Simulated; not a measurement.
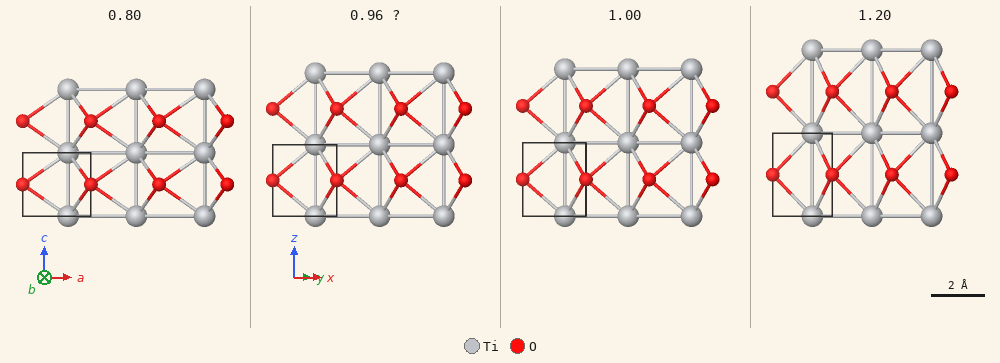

A scan of crystalline TiO (P-6m2): the ratio of the cell's length along z to its lengths across, counted as 1 for the reference, is changed at fixed volume (a c/a path), with the atoms kept at their fractional coordinates. x, y and z are the Cartesian axes of the input. Style: ball-and-stick. Shown: the cell of the calculation, repeated 3 × 3 × 2 with one cell outlined, along the b axis.

Level of theory: DFT r2SCAN, scalar-relativistic, plane waves, PAW. (plane-wave cutoff 500 eV; k-point mesh 30 × 30 × 24; occupations gaussian; smearing width 0.15 eV; no spin polarisation). Energies (free energies at the smearing named) are counted from the relaxed crystal.

| axial ratio over its reference value | ΔE (meV/atom) |
| --- | --- |
| 0.80 | 440 |
| 0.85 | 233 |
| 0.92 | 61 |
| 0.96 | ? |
| 1.00 | 0 |
| 1.05 | 21 |
| 1.10 | 82 |
| 1.20 | 310 |

Question: One row is withheld. What is its energy?

Answer: A straight line between the two neighbours gives 31 meV/atom. A cubic through the four nearest rows (0.85, 0.92, 1.00, 1.05) gives, with Lagrange weights, (−0.0686)(233) + (0.5440)(61) + (0.6600)(0) + (−0.1354)(21) = 14 meV/atom. The calculation gives 15 meV/atom, so the cubic is 1 meV/atom too low and the straight line 16 meV/atom too high, as the curve bends upwards here.

The whole profile:

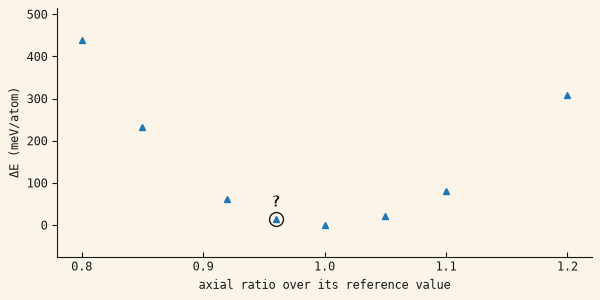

Cost: 8 of the runs behind this (r2SCAN single point; inputs of 2 atoms) took 60 s to 1.7 min of wall time each (median 87 s), on one thread of AMD EPYC (Zen 3). Launch command: `dft run input.yaml --threads 1 --pin off --max-ram 2560MiB --backend cpu --events-out ev --progress --plain --runs-dir out`. The hosts were shared with other jobs. The program was a development build.
